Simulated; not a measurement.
**HfNCl: density, localisation and related maps**

Input file:

```
crystal:
  lattice:
    - [1.7791494013, 1.0271923857, 9.7232896552]
    - [-1.7791494013, 1.0271923857, 9.7232896552]
    - [0.0, -2.0543847715, 9.7232896552]
  atoms:
    - { symbol: Hf, position: [0.8777664074, 0.8777664074, 0.8777664074] }
    - { symbol: Hf, position: [0.1222335926, 0.1222335926, 0.1222335926] }
    - { symbol: "N", position: [0.8040637688, 0.8040637688, 0.8040637688] }
    - { symbol: "N", position: [0.1959362312, 0.1959362312, 0.1959362312] }
    - { symbol: Cl, position: [0.6057868558, 0.6057868558, 0.6057868558] }
    - { symbol: Cl, position: [0.3942131442, 0.3942131442, 0.3942131442] }
kpoints:
  mp_grid: { grid: [8, 8, 8] }
hamiltonian:
  xc: r2scan
  dispersion: rvv10
scf:
  occupations: { method: fermi_dirac, width: 0.03 }
relax:
  f_tol: 0.01
  cell: {}
  max_steps: 120
output:
  write_density: true
  write_potential: true
  elf: true
  volumetric_format: npy
```

Launched as:

```sh
dft run input.yaml --threads 2 --pin off --max-ram 2211MiB --backend cpu --events-out ev --progress --plain --runs-dir out
```

Below, planes, directions and counts refer to the conventional cell (a = 3.57 Å, b = 3.57 Å, c = 27.67 Å, α = 90.00°, β = 90.00°, γ = 120.00°).

The fields are those of the run's last geometry, not of the input's.

Space group R-3m; a structure from a database of computed crystals, not necessarily the ambient phase; started from the database structure prototype, which need not be the ambient phase.

Method: DFT, r2SCAN+rVV10, plane waves, PAW.

In a PAW calculation such maps are meaningful between the atoms, not at the nuclei.

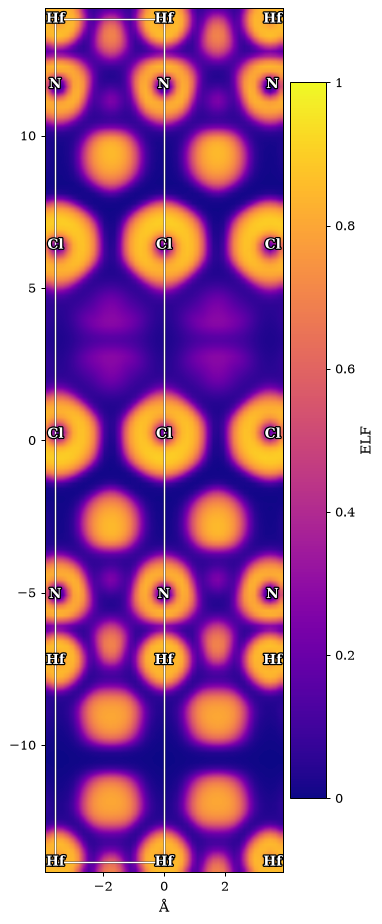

Figure 1. ELF on the (100) plane of the conventional cell.

### What do the fields say about this system?

- Atoms in the plane: Hf, N and Cl.
- Hf–N (2.16 Å): the ELF peaks at about 0.85 in the valence shell of N, 0.6 Å from its nucleus, and is about 0.25 at the midpoint; no localised pair shows between them.
- The features right at Hf lie inside the PAW spheres, where the map follows smoothed inner orbitals and isn't to be read closely.

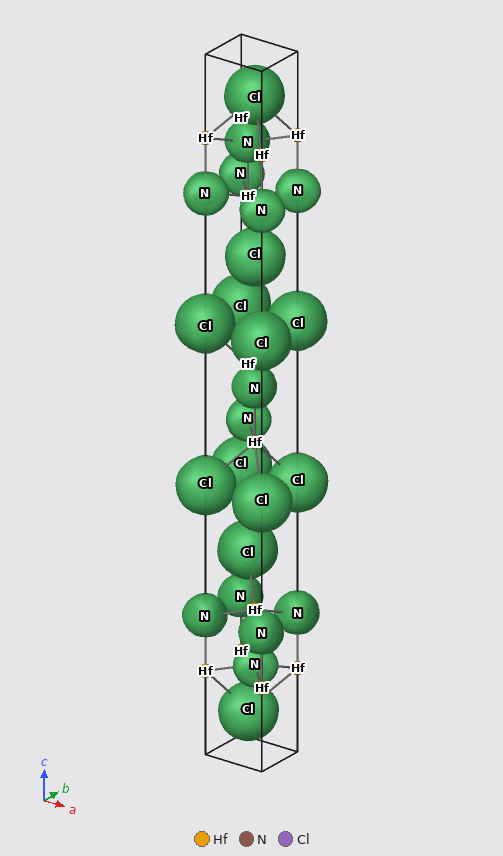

Figure 2. Isosurface of the ELF at 0.75 (green), seen slightly off an axis. Core shells and regions of very low density are left out. Sticks mark near contacts.

### Where are the electrons localised?

The ELF exceeds this value in six regions wrapped around Cl (the valence shell of each) and six regions wrapped around N (the valence shell of each), counted in one cell of 18 atoms. Regions shared between cells count once.


Hf–N (2.11 Å): the ELF peaks at about 0.85 in the valence shell of N, 0.6 Å from its nucleus, and is about 0.25 at the midpoint; no localised pair shows between them. Hf–Cl (2.74 Å): the ELF peaks at about 0.85 in the valence shell of Cl, 0.8 Å from its nucleus, and is about 0.25 at the midpoint (no localised pair shows between them).

### Does the calculation give a band gap?

It is gapped, with a Kohn–Sham gap of 2.6 eV on the k-point mesh (the band edges may lie off the mesh, which would make the gap smaller).

Run time: the r2SCAN+rVV10 relaxation behind this (6 atoms in its input) took 4.8 min of wall time on 2 threads of Arm Neoverse N1, with a peak memory of 0.98 GiB. The host was shared, and the program was a development build.
